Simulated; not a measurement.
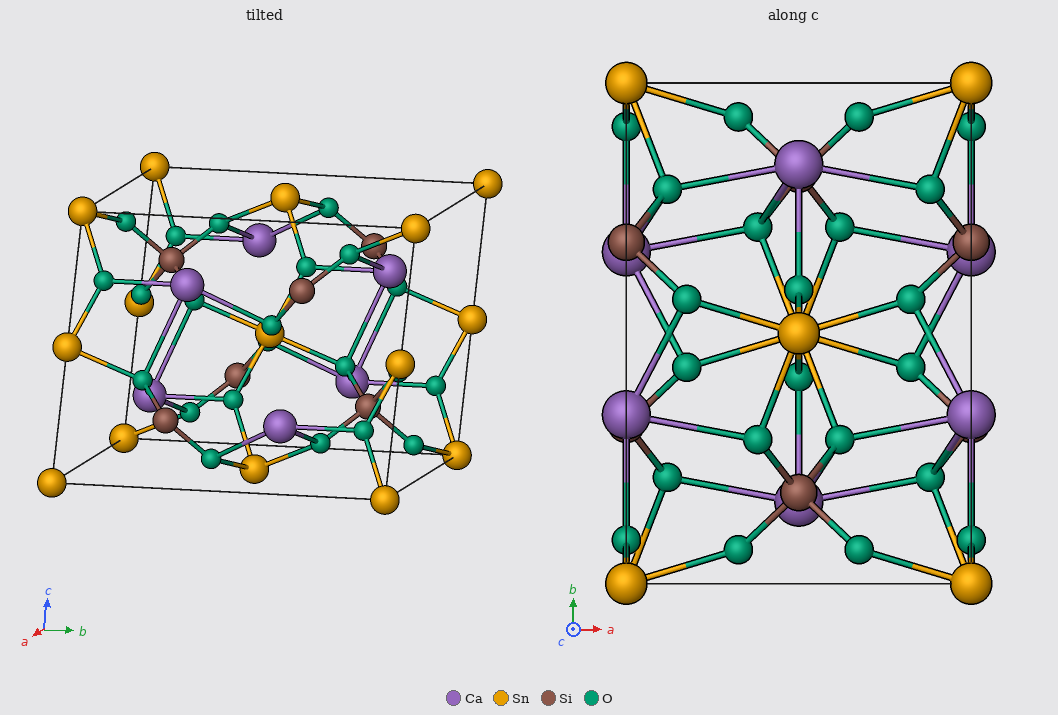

The structure above is drawn in ball-and-stick style and viewed slightly off an axis and along the c axis. The wireframe shows the conventional unit cell. Cell: a = 6.72 Å, b = 8.96 Å, c = 7.23 Å, α = 90.00°, β = 113.38°, γ = 90.00°.

Provenance: a measured structure from the Crystallography Open Database, scaled to 102.9 % of the listed volume; not relaxed. A calculation with the program used it as input.

**Caption:**

The solid is CaSiSnO$_{5}$. The atoms follow space group C2/c (No. 15); the Bravais lattice is base-centred monoclinic. Counting shared atoms by their share gives 4 Ca, 4 Si, 4 Sn, 20 O, or 32 atoms. The neighbours of Ca are seven O at about 2.2 to 2.8 Å. Sn is surrounded by six O in a distorted octahedral arrangement at about 2.0 to 2.1 Å. Each Si atom is coordinated by four O in a tetrahedral arrangement at about 1.6 Å. O takes three kinds of site: 4e with two Sn and one Ca (about 2.0 Å to Sn, 2.2 Å to Ca); 8f with one Sn, one Ca and one Si (about 2.1 Å to Sn, 2.4 Å to Ca, 1.6 Å to Si); 8f with two Ca, one Sn and one Si in a distorted tetrahedral arrangement (about 2.4 to 2.8 Å to Ca, 2.1 Å to Sn, 1.7 Å to Si). The bonds build a three-dimensional framework.

Method: DFT, PAW plane waves, r2SCAN; a kinetic-energy cutoff of 500 eV, k-points about 0.25 Å⁻¹ apart, Fermi-Dirac smearing of 0.1 eV, no spin polarisation.

**What is the band gap, if any?**

An insulator at this level, with a gap of 4.02 eV on the k-mesh.

**List the Bader charges.**

Ca +1.65 e; Si +3.28 e; Sn +2.63 e; O -1.57 to -1.32 e.

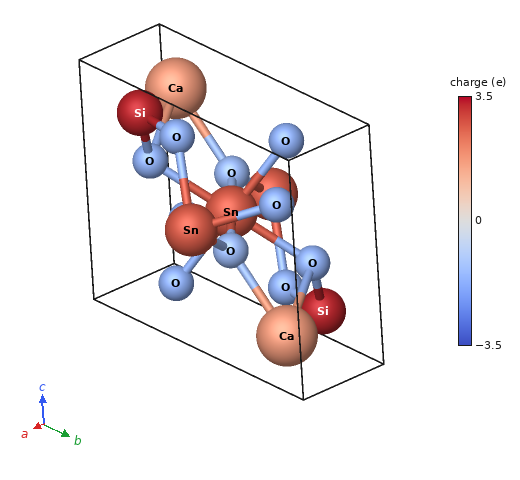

The atoms coloured by those charges. The run's cell of 16 atoms is drawn, so axes and origin can differ from the first picture.

**Can this geometry be taken as optimised?**

No. The largest force is 1.54 eV/Å, on O. The pressure is -5.1 GPa, so the cell would contract.

The run behind this (16 atoms in its input) took 5 min of wall time on one thread (processor not recorded). The program was a development build.
